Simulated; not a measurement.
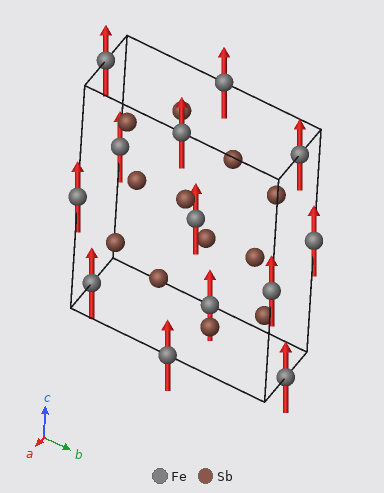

Spheres-only representation of a periodic structure, projected slightly off an axis. Lines trace the edges of the simulation cell. Arrows are the site magnetic moments above 0.25 μB; longer means larger, and red and blue are up and down (without spin-orbit coupling the axis itself is arbitrary).

This is the state reached for FeSb$_{3}$. Setup: DFT PBE, scalar-relativistic, plane waves, PAW; plane waves up to 420 eV, Brillouin-zone sampling on a 6×6×6 mesh, Gaussian smearing of 0.1 eV, collinear spins.

> What is the magnetic arrangement?

Ferromagnetic (within this cell). Site moments: 4 Fe +1.0 μB. The net spin moment of the whole cell is 4.0 μB.

Provenance: a structure listed in the Materials Project. A relaxation with DFT PBE, scalar-relativistic, plane waves, PAW gave the geometry drawn.

Timing: the PBE cell relaxation behind this (16 atoms in its input) took 3 min of wall time on 4 threads of Intel Xeon 6975P-C (Granite Rapids), with a peak memory of 2.4 GiB. The host was shared with other jobs. The program was a development build.
